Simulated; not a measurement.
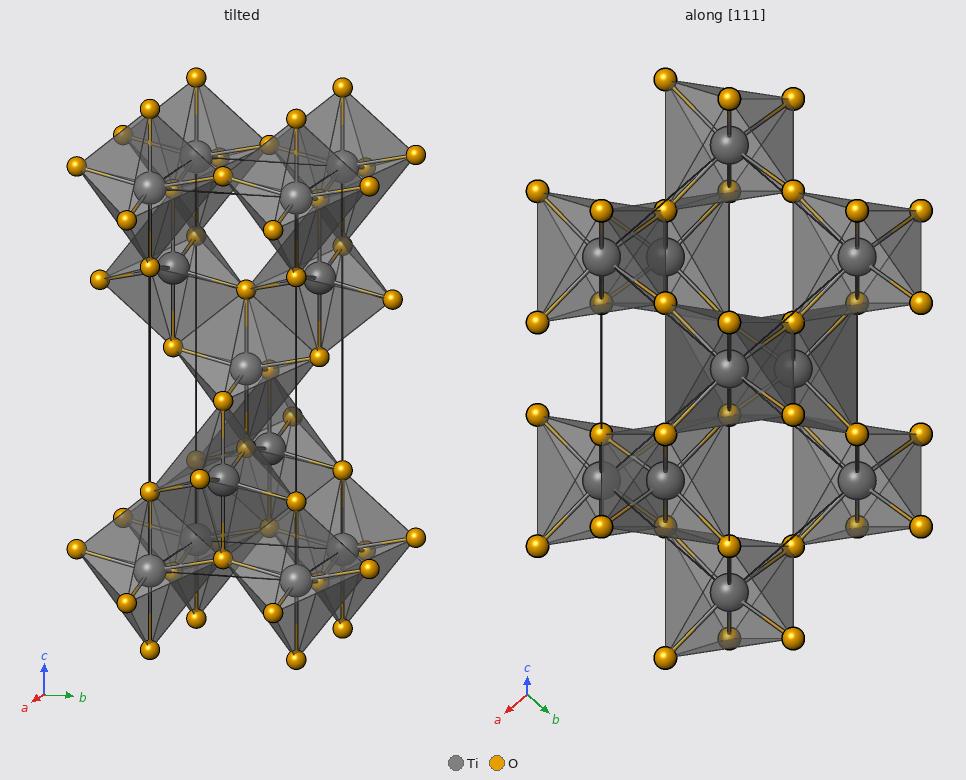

This polyhedral model is shown slightly off an axis and along [111]. Atoms at the boundary of the conventional unit cell (the box) are drawn once for each face, edge or corner they touch. Some atoms of the next cells are drawn as well. Cell: a = 3.799 Å, b = 3.799 Å, c = 9.698 Å, α = 90.00°, β = 90.00°, γ = 90.00°.

The stoichiometry is TiO$_{2}$. Space group I4_1/amd (No. 141), lattice body-centred tetragonal. Among the common structure types it is anatase. With Z = 4, the cell contains 4 Ti, 8 O. Each Ti is bonded to six O at about 1.9 to 2.0 Å. O is coordinated by three Ti at about 1.9 to 2.0 Å. Some metal-metal contacts may not be counted. The bonds build a three-dimensional framework.

Provenance: a structure listed in the Materials Project. Earlier steps of the study, as a rule a relaxation of our own, may have changed the cell and positions, so they can lie some per cent off the listed ones. It was the input of a calculation with the program.

The PBE single point behind this (54 atoms in its input) took 9.8 s of wall time on 8 threads of Arm Neoverse N1, with a peak memory of 2.6 GiB. The host was shared, so the time is rough. The program was a development build.
